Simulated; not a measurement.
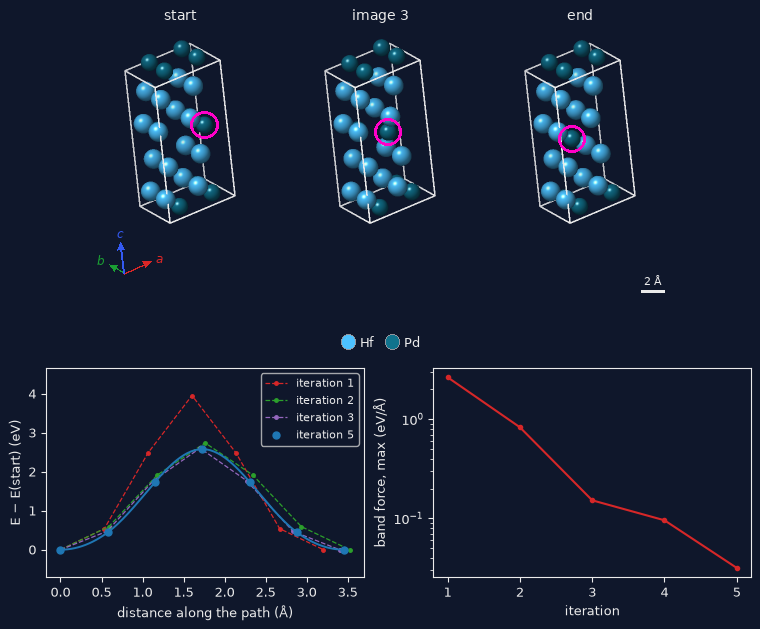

A search for the minimum-energy path of a defect cell of composition Hf16Pd7 with a Pd vacancy (23 atoms in the cell) by the nudged elastic band. Images are numbered from 0 (start) to 6 (end). The plot follows the band through its iterations. A spheres-only model of the simulation cell (origin moved), seen slightly off an axis. The moving atom is ringed, with any periodic copies.

Computed with an electronic-structure code, DFT, PAW plane waves, PBE. Settings: plane-wave cutoff 420 eV; k-point mesh 2 × 2 × 2; Fermi-Dirac smearing 0.05 eV; 5 movable images; climbing image; force threshold 0.05 eV/Å; iteration limit 40.

> Did the band converge, and can the barrier be trusted?

The run is converged, with reservations. The band converged in 5 iterations. The largest component of the band force went from 2.6 to 0.032 eV/Å. The climbing image converged on the top of the path. Its curvatures weren't checked. The first iteration put the highest image at 3.95 eV. The barrier is about 2.58 eV in both directions, with image 3 at the top; the ends have the same energy.

Limits of the set-up: the k-point mesh is coarse for a cell with partly filled bands; the periodic images lie only 6.6 Å apart, so the values are limited by the cell's size.

The run took 24 min on 4 threads of Arm Neoverse V1, with other jobs on the host, peak memory 5.4 GiB.
